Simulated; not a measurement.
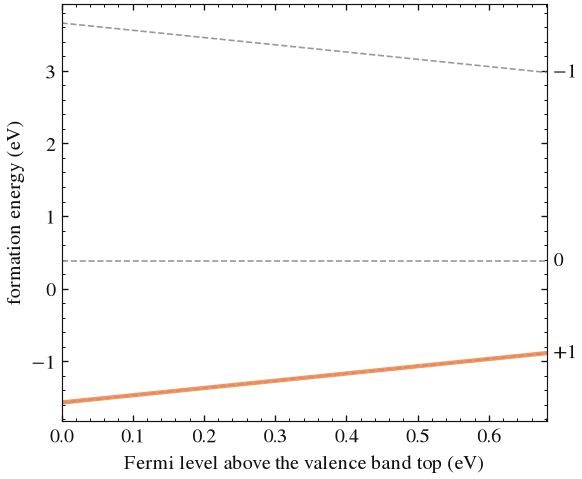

Plotted: formation energy of each charge state against the Fermi level for interstitial (added H) in SnO₂. The thick line follows the lowest charge state; the axis spans the host's computed gap.

Cell as given: a = 4.827 Å, b = 4.827 Å, c = 3.238 Å, α = 90.00°, β = 90.00°, γ = 90.00°; 6 atoms.

How it was computed, with an electronic-structure code: charge states of a point defect in a periodic supercell, each relaxed, energies over the elements' standard states with the Fermi level at the host's valence band top, point-charge and potential alignment terms added, no band filling term, levels over that top; plane waves with PAW datasets; energies extrapolated to zero smearing. Level: PBE, allowed.

```
                   setting                                              value
   host atoms in supercell                                                 24
               wave cutoff                                             420 eV
                    k mesh                                              3×3×3
               occupations                                           Gaussian
            smearing width                                            0.01 eV
                   k shift                             (0, 0, 0) (mesh steps)
        start displacement                                             0.06 Å
               defect kind                                       interstitial
             added element                                                  H
              defect place  (0, 0.5, 0.25) (fraction of the host cell vector)
                  host gap                                           0.681 eV
static dielectric xx yy zz                              (14.02, 14.02, 10.89)
```

Where do the charge transition levels lie?

Of the charges run, +1 is the lowest at every Fermi level in the gap, so no transition level between them lies inside it.

Which charge is stable in p-type, intrinsic and n-type conditions?

Of the charges run, the lowest is +1 at the valence band top, +1 at mid-gap and +1 at the conduction band bottom, 0.68 eV higher.

Limits of the calculation: charged cell in a neutralising background; coarse k mesh; narrow smearing for a metal; odd k mesh can miss points on the zone edge; random start near the defect, other minima possible; small supercell; starting moments lost.

The computed values:

```
charge  formation energy with the Fermi level at the valence band top (eV)
    +1                                                               -1.57
     0                                                                0.38
    -1                                                                3.66
```

Wall time of the runs: PBE single point (24 atoms), 4.1 s on 4 threads of Intel Xeon Platinum 8488C (Sapphire Rapids); PBE relaxation (3 runs, 25 atoms), 2.2 to 17 min each on 4 threads of AMD EPYC 7R43 (Zen 3). Launch command: `dft run input.yaml --threads 4 --pin off --max-ram 10240MiB --backend cpu --events-out ev --progress --plain --runs-dir out`. Each time covers all that its run computed. The machines were shared, and the program was a development build.
